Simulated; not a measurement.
# A series of single points on HfO2

System: HfO2 (3 atoms in the cell).
Method: DFT PBE, scalar-relativistic, plane waves, PAW, PAW set soft_1, no spin polarisation.

The 6 runs differ only in the geometry, by a strain of the cell at fixed fractional positions. Against run 3, the strain is εxx = 0.66 η, εxy = η, εxz = η, εyy = 0.66 η, εyz = η and εzz = 0.66 η. The structure derives from an entry of the Crystallography Open Database.

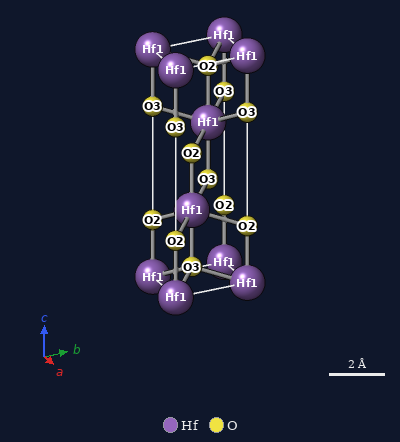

Figure 1. The structure of run 3 (ball-and-stick view of the cell 3 times as large as that of the calculation, set on its symmetry axes, seen slightly off an axis; atoms are numbered from 1 in the order of the input).

## Input of run 3
```yaml
crystal:
  lattice:
    - [-0.0678547437, 2.5154476817, 2.5154476817]
    - [2.5154476817, -0.0678547437, 2.5154476817]
    - [2.5154476817, 2.5154476817, -0.0678547437]
  atoms:
    - { symbol: Hf, position: [0.0, 0.0, 0.0] }
    - { symbol: O, position: [0.25, 0.25, 0.25] }
    - { symbol: O, position: [0.75, 0.75, 0.75] }
basis:
  ecutwfc: 520.0
kpoints:
  mp_grid: { grid: [8, 8, 8] }
hamiltonian:
  xc: pbe
  pseudopotentials: { kind: paw, paw: { folder: soft_1 } }
scf:
  occupations: { method: gaussian, width: 0.05 }
output:
  forces: true
  stress: true
  eigenvalues: true
```

Command:
```bash
dft run input.yaml --threads 1 --pin off --max-ram 2048MiB --backend cpu --events-out ev --progress --plain --runs-dir out
```

Run 2 differs from it as follows:
```diff
-    - [-0.0678547437, 2.5154476817, 2.5154476817]
-    - [2.5154476817, -0.0678547437, 2.5154476817]
-    - [2.5154476817, 2.5154476817, -0.0678547437]
+    - [-0.1335373882, 2.4611009833, 2.4611009833]
+    - [2.4611009833, -0.1335373882, 2.4611009833]
+    - [2.4611009833, 2.4611009833, -0.1335373882]
```

## Results, with one run withheld

| run | strain parameter η (%) | free energy per atom, from the lowest run given (meV) | pressure (GPa) | gap on the mesh (eV) |
| --- | --- | --- | --- | --- |
| 1 | −2.6028 | 117.98 | 20.92 | 4.03 |
| 2 | −1.3191 | ? | ? | ? |
| 3 | 0.0000 | 1.38 | 0.50 | 3.76 |
| 4 | 1.3607 | 0.00 | −6.15 | 3.68 |
| 5 | 2.7611 | 20.72 | −11.08 | 3.63 |
| 6 | 4.2039 | 55.00 | −14.70 | 3.61 |

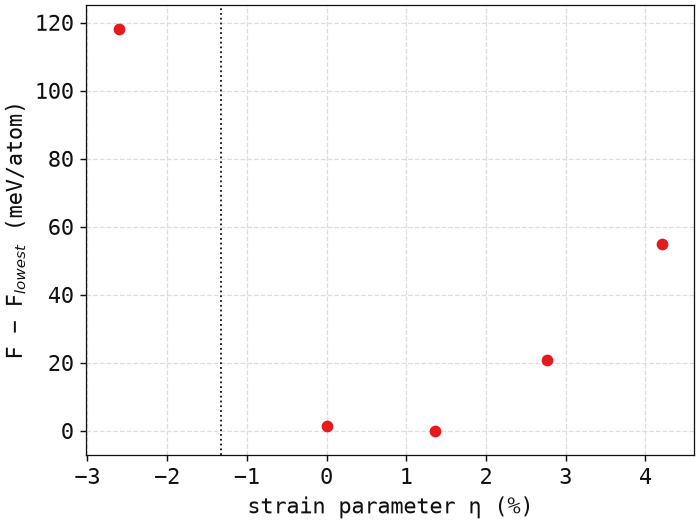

Figure 2. Free energy per atom of the runs given; the dotted line marks run 2.

Estimate the energy of run 2 from the others.

A cubic polynomial in the coordinate, fitted to the 5 runs given, misses them by at most 0.66 meV per atom. With x = η − 1.1446, it reads F = −2.1716 + 5.5655 x + 6.8662 x² − 0.84652 x³ (meV per atom). At run 2 it gives 38.45 meV per atom, and the run itself gives 35.87. The fit has its minimum at η = 0.7658 %. The gap on the mesh goes, without turning, from 4.03 eV in run 1 to 3.61 eV in run 6; run 2 has 3.88 eV. These are gaps of this functional on this mesh, which can miss the band edges; they aren't the measured gap.

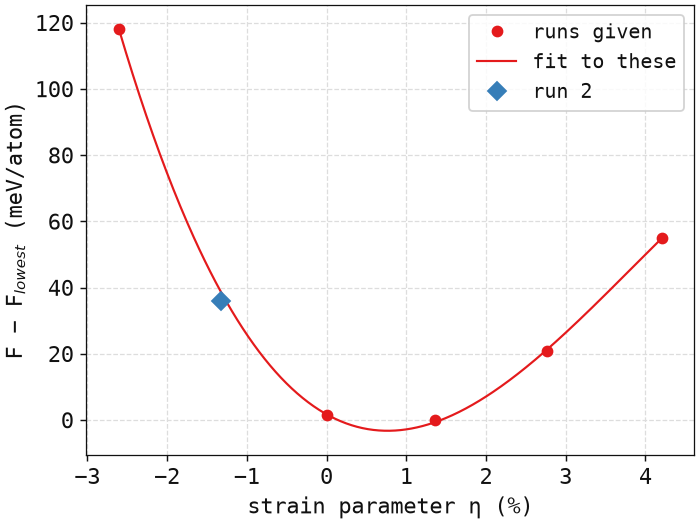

Figure 3. The fit and the withheld run.

## Output, shortened to warnings, some set-up lines, iterations and results (run 2)
```
Basis set: ecut = 520 eV, 875 PW (Γ), exchange–correlation on 54×54×54 points (8 copies of the dense FFT grid, shifted against one another)
Symmetry: 12 space group operations
k-points: 65 of 512
Initial density: superposition of atomic densities (chi_scale 0.1, normalization cell, long waves kept (reshape's long-wave potential 0.00 eV rms))
[...]
SCF iter   1: F=—  HF=-16862.674207 eV  |F-HF|=—  |Δ(HF+E_count)|=         —  Δρ=8.69e-2  dr2=1.83e0  ethr=3.10e-3  ⟨swp⟩=4.5  Hψ=5636  notcnv=0
SCF iter   2: F=—  HF=-16862.146920 eV  |F-HF|=—  |Δ(HF+E_count)|=   5.27e-1  Δρ=2.96e-2  dr2=1.46e-1  ethr=3.10e-3  ⟨swp⟩=2.5  Hψ=3549  notcnv=0
SCF iter   3: F=—  HF=-16862.141346 eV  |F-HF|=—  |Δ(HF+E_count)|=   5.57e-3  Δρ=1.12e-2  dr2=2.12e-2  ethr=3.84e-4  ⟨swp⟩=2.0  Hψ=2600  notcnv=0
SCF iter   4: F=—  HF=-16862.137262 eV  |F-HF|=—  |Δ(HF+E_count)|=   4.08e-3  Δρ=4.92e-3  dr2=3.79e-3  ethr=5.58e-5  ⟨swp⟩=2.0  Hψ=2990  notcnv=0
SCF iter   5: F=—  HF=-16862.140088 eV  |F-HF|=—  |Δ(HF+E_count)|=   2.83e-3  Δρ=4.42e-4  dr2=3.87e-5  ethr=9.98e-6  ⟨swp⟩=3.0  Hψ=2866  notcnv=0
SCF iter   6: F=—  HF=-16862.140078 eV  |F-HF|=—  |Δ(HF+E_count)|=   9.98e-6  Δρ=7.67e-5  dr2=9.96e-7  ethr=1.02e-7  ⟨swp⟩=2.0  Hψ=2730  notcnv=0
SCF iter   7: F=-16862.140078 eV  HF=-16862.140078 eV  |F-HF|=6.05e-8  |Δ(HF+E_count)|=   1.05e-7  Δρ=2.23e-5  dr2=4.81e-8  ethr=2.63e-10  ⟨swp⟩=6.2  Hψ=8242  notcnv=0
SCF 1 converged in 7 iterations: F = -16862.140078 eV  dr2 = 4.81e-8
SCF converged after 7 iterations
Free energy (F): -16862.140078 eV
Harris-Foulkes:  -16862.140078 eV  (|F-HF|=6.05e-8)
Internal energy: -16862.140078 eV  (E = F + TS)
E sigma→0 (E₀):  -16862.140078 eV
Fermi energy:    16.930268 eV
--- Per-component energies (eV) ---
  E_band       = 14.701170
  E_kinetic    = 744.325054
  E_local      = -6960.370985  (includes V_loc(G=0)·N_el)
  E_nonlocal   = 169.921891
  E_hartree    = 3325.001459
  E_xc         = -410.208091
  E_vxc        = -438.327367  (∫ρ·V_xc dr)
  E_paw        = -8026.126098  (= ΣΔE_a)
  E_vpaw       = -150.840861  (= ΣTr[D̂ρ^β])
  E_aug_tail   = 0.000497  (compensation charges beyond the density's cutoff)
  E_ewald      = -5704.683805
  E_smearing   = -0.000000  (= −TS)
  E_closure    = -0.000000  (closes the sum)
  Σ components = -16862.140078   (vs F -16862.140078, Δ=0.00e0)
--- Forces (eV/Å), atoms counted from 1 ---
  atom   1  Hf     0.00000000    -0.00000000    -0.00000000
  atom   2  O      0.59159617     0.59159617     0.59159617
  atom   3  O     -0.59159617    -0.59159617    -0.59159617
  max |Σ_I F_I| component: 1.11e-16 eV/Å
--- Stress (GPa, compression-positive) ---
        9.304534       7.128136       7.128136
        7.128136       9.304534       7.128136
        7.128136       7.128136       9.304534
  P = ⅓ Tr σ = 9.3045 GPa (93.045 kbar)
```

Notes: Spin–orbit coupling is left out, which matters for Hf.

Time and hardware: 6 timed runs behind this (PBE single point; inputs of 3 atoms) needed 4 to 8.8 s of wall time each (median 7.5 s), on one thread of Arm Neoverse N1. The hosts were shared, and the program was a development build.
